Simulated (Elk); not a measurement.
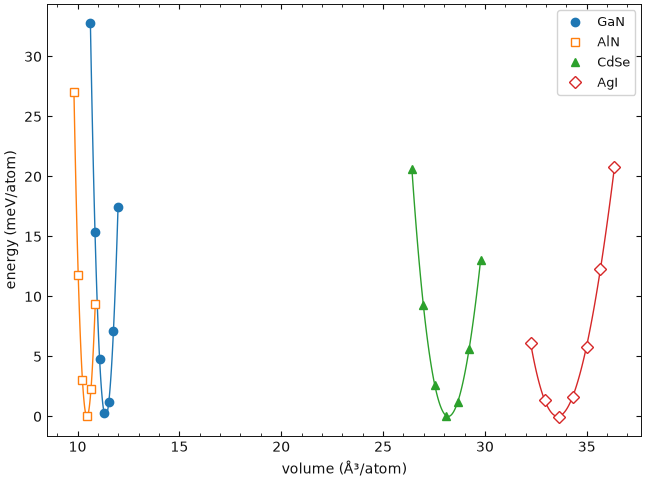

Energy against volume, with one curve for each compound, for AgI, AlN, CdSe and GaN (all in space group P6_3mc (No. 186)).

Settings that differ: GaN: k mesh 10×10×5; AlN: k mesh 10×10×6; CdSe: k mesh 7×7×4; AgI: k mesh 7×7×4.

The fitted equilibrium volumes, smallest first, are AlN 10.462, GaN 11.380, CdSe 28.199, AgI 33.572 Å³/atom. The fitted bulk moduli, smallest first, are AgI 34.1, CdSe 51.7, GaN 188.6, AlN 201.0 GPa.

Method: all-electron LAPW DFT, no spin polarisation; energies at scaled volumes of the given cell, shape and fractions fixed, counted from the fit's minimum, third-order Birch-Murnaghan fit (Elk 11.2.3 (patched build)). Level: PBEsol.

- occupations: Fermi–Dirac
- smearing width: 0.05 eV
- potentials: APW+lo converged

Keep in mind: the atomic fractions, and in a volume scan the shape, are frozen while scaling, which makes layered, chain and framework solids too stiff.

Cost: 4 timed runs behind this (PBEsol equation of state; inputs of 4 atoms) took 20 to 52 min of wall time each, on 8 threads of various Arm Neoverse and Intel Xeon processors. Launch command: `OMP_NUM_THREADS=8 elk`. The hosts were shared, so the times are rough.
